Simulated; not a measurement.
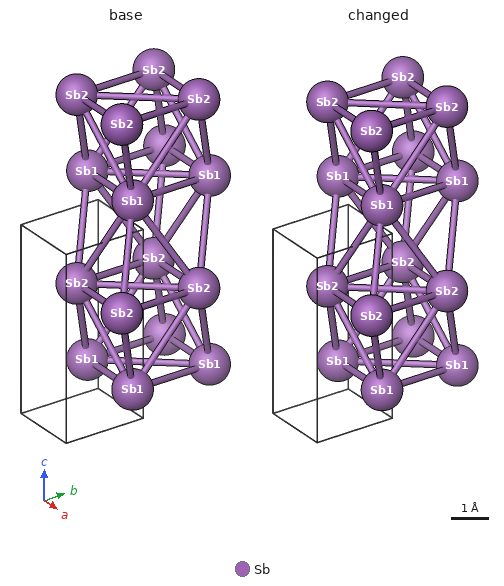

Left: a symmetric starting cell of Sb. Right: the same structure after one change, at the same scale. The picture is a ball-and-stick view of the cell of the calculation, repeated 2 × 2 × 2 with one cell outlined, seen slightly off an axis.

The calculation used an electronic-structure code, DFT PBEsol, scalar-relativistic, plane waves, PAW. (plane-wave cutoff 420 eV; k-point mesh 15 × 15 × 8; occupations gaussian; smearing width 0.1 eV; no spin polarisation)

> What distinguishes the right structure from the left one?

All lengths are scaled by −2.3 % (volume −6.7 %), the atoms keeping their fractional coordinates. No relaxation follows. The starting cell wasn't computed here and needn't be at equilibrium, so the pressure needn't be due to the change alone.

> And its effect?

The pressure is 5.5 GPa (not all of it need come from the change, since the unchanged cell can be under pressure at this level too). The principal stresses (compression positive) are 7.6 GPa along c and 4.4 GPa across it. All forces vanish by symmetry. Among the bonded contacts that change: Sb–Sb 3.369 → 3.292 Å, Sb–Sb 3.299 → 3.224 Å. The space group stays P6_3/mmc (No. 194).

Time and hardware: the PBEsol single point behind this (2 atoms in its input) took 2.7 s (wall time) on one thread (processor not recorded). The program was a development build.
